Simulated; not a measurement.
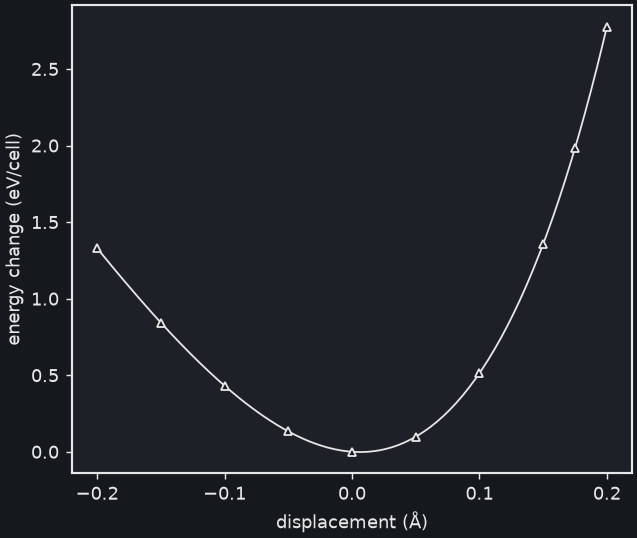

Plotted: energy change against displacement for LiCNO, space group R3m (No. 160).

Starting cell:
```xyz
4
Lattice="1.6440 0.9492 4.7621 -1.6440 0.9492 4.7621 0.0000 -1.8983 4.7621" Properties=species:S:1:pos:R:3 pbc="T T T"
Li    0.0000    0.0000    0.0751
C     0.0000    0.0000    7.1068
N     0.0000    0.0000    5.9139
O     0.0000    0.0000    8.3334
```

Computed with an electronic-structure code: all atoms of one element of a crystal moved along a line, all else fixed, by plane-wave density functional theory with PAW datasets, free energies less that of the undisturbed cell, pressure positive in compression; scalar-relativistic. Level: LDA, no spin polarisation.

```
       setting                              value
   wave cutoff                             420 eV
        k mesh                              9×9×9
   occupations                           Gaussian
smearing width                            0.05 eV
       k shift             (0, 0, 0) (mesh steps)
         start                           as given
 moved element                                  N
     direction  (0, 0, 1) (Cartesian unit vector)
```

From this curve and the settings, what does the calculation give for the force along the direction (sum over moved atoms), pressure and gap on the k mesh at the same points?

The force along the direction (sum over moved atoms) falls from 10.2 eV/Å at displacement −0.200 Å to −35.4 eV/Å at 0.200 Å, and changes sign near 0.006 Å. The pressure rises from −21.5 GPa at displacement −0.200 Å to 37.2 GPa at 0.200 Å, and changes sign near 0.041 Å. The gap on the k mesh stays open and runs from 3.290 eV at displacement −0.200 Å to 5.269 eV at 0.200 Å.

| displacement (Å) | force along the direction (sum over moved atoms) (eV/Å) | pressure (GPa) | gap on the k mesh (eV) |
| --- | --- | --- | --- |
| −0.200 | 10.2 | −21.5 | 3.290 |
| −0.150 | 9.1 | −19.3 | 3.610 |
| −0.100 | 7.3 | −16.2 | 3.919 |
| −0.050 | 4.5 | −11.9 | 4.214 |
| 0.000 | 0.6 | −6.1 | 4.492 |
| 0.050 | −4.8 | 1.3 | 4.748 |
| 0.100 | −12.2 | 10.7 | 4.975 |
| 0.150 | −22.1 | 22.5 | 5.167 |
| 0.175 | −28.2 | 29.4 | 5.227 |
| 0.200 | −35.4 | 37.2 | 5.269 |

Note: atoms far too close at some points of the scan; odd k mesh can miss points on the zone edge; reference crystal is not relaxed.

Run times: 10 of the runs behind this (LDA single point; inputs of 4 atoms) needed 5.1 to 5.6 s of wall time each (median 5.3 s), on one thread (processor not recorded). The program was a development build.
